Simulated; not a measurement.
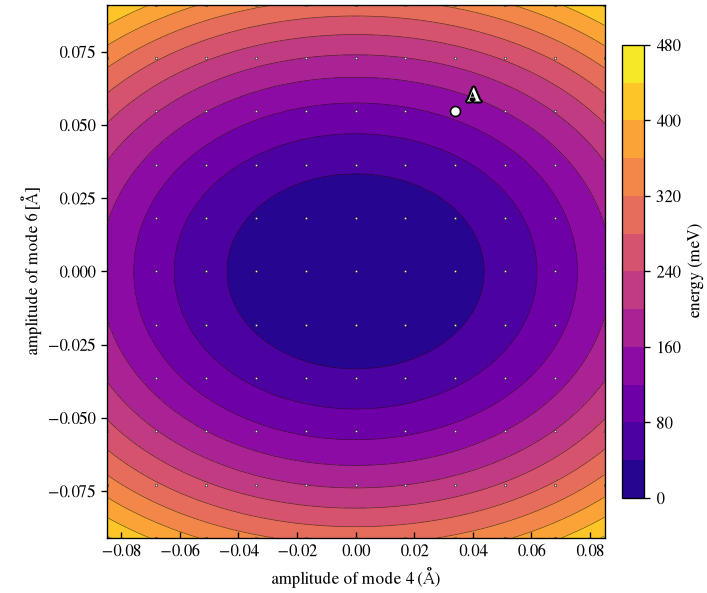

C (Fmmm, No. 69; 4 atoms in the cell). The energy is mapped over two normal modes frozen in (zone-centre modes of the 4-atom cell of this scan, which folds in the wave vector (0, 0, 1/2) of the primitive cell). First axis: amplitude of mode 4 (487 cm⁻¹), largest displacement. Second axis: amplitude of mode 6 (640 cm⁻¹), largest displacement. Nothing is relaxed (the cell and all other modes fixed). The scan uses an 11 × 11 grid; 36 points were computed and 85 follow by symmetry. Points are written as (first, second). All energies are given in meV per cell relative to the lowest grid point. All numbers below come from DFT LDA+D3(BJ), scalar-relativistic, plane waves, PAW. Settings: cutoff 520 eV, k-mesh 18×14×12 in the order of the run's cell vectors, gaussian smearing 0.15 eV, no spin polarisation.

The picture shows filled contours, dots at the grid points, the point A. Between grid points the surface is interpolated.

**Which way does the force act at A, and how strong is it?**

A, at (0.034 Å, 0.055 Å), is not a stationary point. The computed force is 1400 meV for each Å towards smaller values of the first coordinate and 4000 meV for each Å towards smaller values of the second coordinate.

PAW datasets: the set soft_1.

Time and hardware: the run behind this (4 atoms in its input) took 9.9 min of wall time on 4 threads of Arm Neoverse V2. Command: `dft run input.yaml --threads 4 --pin off --max-ram 8192MiB --backend cpu --events-out ev --progress --plain --runs-dir out`. The host was shared, so the time is rough. The program was a development build.
